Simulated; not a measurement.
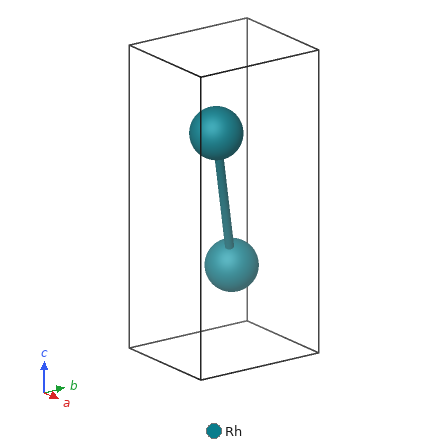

System: Rh, space group P6_3/mmc (No. 194). The picture shows the cell.

The given structure:
```yaml
crystal:
  lattice:
    - [2.72851, 0.00000, 0.00000]
    - [-1.36426, 2.36296, 0.00000]
    - [0.00000, 0.00000, 4.39286]
  atoms:
    - { symbol: Rh, position: [0.66667, 0.33333, 0.75000] }
    - { symbol: Rh, position: [0.33333, 0.66667, 0.25000] }
```

One of the inputs:
```
crystal:
  lattice:
    - [2.7285108022, 0.0, 0.0]
    - [-1.3642554011, 2.3629596692, 0.0]
    - [0.0, 0.0, 4.3928611498]
  atoms:
    - { symbol: Rh, position: [0.6666666667, 0.3333333333, 0.75] }
    - { symbol: Rh, position: [0.3333333333, 0.6666666667, 0.25] }
basis:
  ecutwfc: 420
kpoints:
  mp_grid: { grid: [18, 18, 10] }
hamiltonian:
  xc: pbe
scf:
  occupations: { method: fermi_dirac, width: 0.15 }
output:
  eigenvalues: true
phonons:
  method: dfpt
  eigenvectors: true
```

Launched with:
```bash
dft run input.yaml --threads 1 --pin off --max-ram 3072MiB --backend cpu --events-out ev --progress --plain --runs-dir out
```

Calculation: mode Grüneisen parameters, minus d ln(frequency) over d ln(volume), from cells at 0.98 and 1.02 times the rest volume with shape and atoms relaxed, modes matched by rank; plane waves with PAW datasets, Γ-centred k mesh. Level: PBE, no spin polarisation.

```
       setting            value
   wave cutoff           420 eV
        k mesh         18×18×10
   occupations      Fermi–Dirac
smearing width          0.15 eV
 phonon method  linear response
        q mesh            1×1×1
```

What does the calculation give for the mode Grüneisen parameters against frequency?

They run from 1.76 to 2.74; none is negative, so every mode shown stiffens under compression.

```json
{"at": "(0 0 0)", "frequency (cm⁻¹)": "142.3", "γ": "1.76"}
{"at": "(0 0 0)", "frequency (cm⁻¹)": "142.3", "γ": "1.76"}
{"at": "(0 0 0)", "frequency (cm⁻¹)": "232.9", "γ": "2.74"}
```

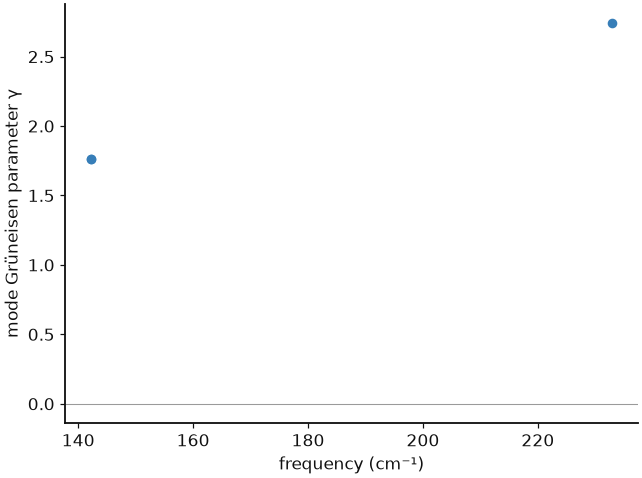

Caveats: metal sensitive to the k mesh.

Wall times: PBE fixed-volume relaxation (2 runs, 2 atoms), 9 to 9.3 s each; PBE cell relaxation (2 atoms), 15 s; PBE phonon run (3 runs), 39 to 41 s each. They ran on one thread of AMD EPYC 9R45 (Zen 5). Each time covers all that its run computed. The hosts were shared with other jobs. The program was a development build.
